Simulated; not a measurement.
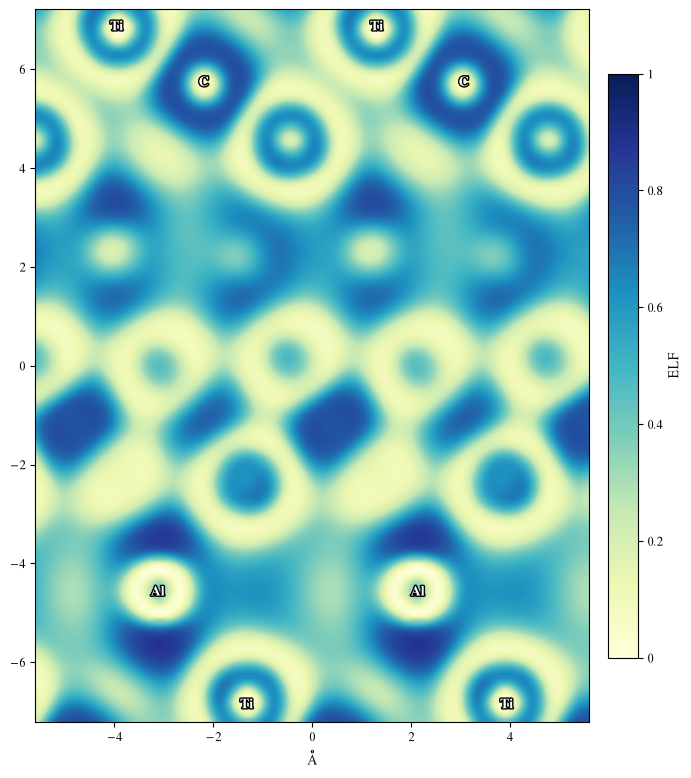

Figure 1: Ti₂AlC. Electron localisation function on the (111) plane of the conventional cell.

Space group Pm; a structure from a database of computed crystals, not necessarily the ambient phase; changed on purpose from its base cell (all Al atoms moved -0.200 Å, as atom 5 along Cartesian [1 1 0]); not relaxed (largest force 0.6 eV/Å); computed without spin polarisation.

Method: DFT PBEsol, scalar-relativistic, plane waves, PAW.

Core electrons are frozen (PAW), and the valence fields are smoothed inside the atomic spheres.

```cif
data_structure
_symmetry_space_group_name_H-M 'P 1'
_symmetry_Int_Tables_number 1
_cell_length_a 3.0379
_cell_length_b 13.6365
_cell_length_c 3.0379
_cell_angle_alpha 90.000
_cell_angle_beta 120.000
_cell_angle_gamma 90.000
_cell_volume 108.99
loop_
_atom_site_label
_atom_site_type_symbol
_atom_site_fract_x
_atom_site_fract_y
_atom_site_fract_z
_atom_site_occupancy
Ti1 Ti 0.33333 0.83328 0.66667 1
Ti2 Ti 0.66667 0.33328 0.33333 1
Ti3 Ti 0.66667 0.66672 0.33333 1
Ti4 Ti 0.33333 0.16672 0.66667 1
Al1 Al 0.38709 0.50000 0.74010 1
Al2 Al 0.72042 0.00000 0.40676 1
C1 C 0.00000 0.75000 0.00000 1
C2 C 0.00000 0.25000 0.00000 1
```

Read the bonding off the picture.

The plane passes through Ti, Al and C nuclei.
Atoms just off the plane (Ti, 0.3 Å away, Al, 0.7 Å away and C, 0.6 Å away) can leave unmarked features too.
Ti–C (2.09 Å): the ELF peaks at about 0.75 in the valence shell of C, 0.7 Å from its nucleus, and is about 0.25 at the midpoint.
Ti–Al (2.91 Å): the ELF is about 0.45 at the midpoint.
The features right at Ti lie inside the PAW spheres, where the map follows smoothed inner orbitals and isn't to be read closely.

Metal or insulator at this level of theory?

It has no gap at the Fermi level at this level of theory.

Run time: the PBEsol single point behind this (8 atoms in its input) needed 38 s on 2 threads of AMD EPYC 9R45 (Zen 5), with a peak memory of 1.6 GiB. Launch command: `dft run input.yaml --threads 2 --pin off --max-ram 5120MiB --backend cpu --events-out ev --progress --plain --runs-dir out`. The host was shared, and the program was a development build.
